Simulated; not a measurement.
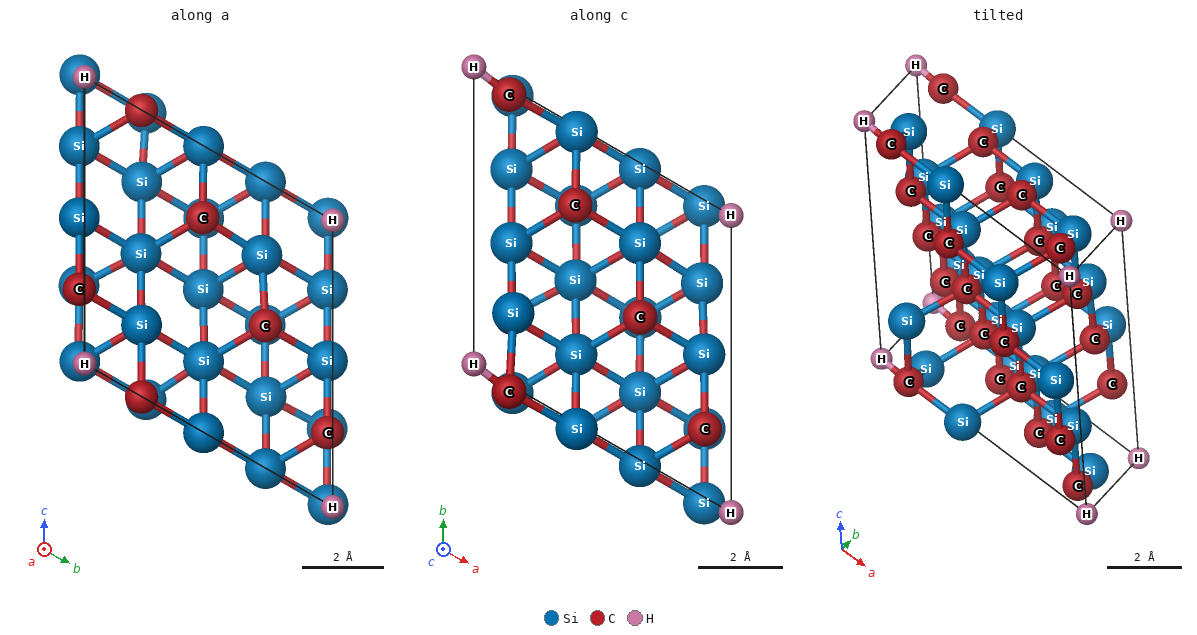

This ball-and-stick model is shown along the a axis, along the c axis and slightly off an axis. The simulation cell is outlined; an atom on or near a face, edge or corner is repeated at each equivalent position. Cell: a = 7.586 Å, b = 7.586 Å, c = 7.586 Å, α = 109.47°, β = 109.47°, γ = 109.47°.

Notes on the structure:

- Formula: Si$_{16}$HC$_{16}$.
- Apart from translations it has no symmetry (space group P1).
- Counting shared atoms by their share gives 16 Si, 1 H, 16 C, or 33 atoms.
- The Si atoms are each bonded to four C in a distorted tetrahedral arrangement at about 1.9 to 2.0 Å. H is linked to one C at about 1.1 Å.
- The bonds build a three-dimensional framework.

It goes back to a structure listed in the Materials Project, repeated into a supercell with a point defect put in. Later steps of the study changed the cell or its atoms. The atoms were relaxed in a fixed cell with the program, DFT PBE, scalar-relativistic, plane waves, PAW.

Timing: a run of the PBE relaxation behind this (33 atoms in its input) took 55 s of wall time on 4 threads of Arm Neoverse V1, with a peak memory of 0.92 GiB. The host was shared, and the program was a development build.
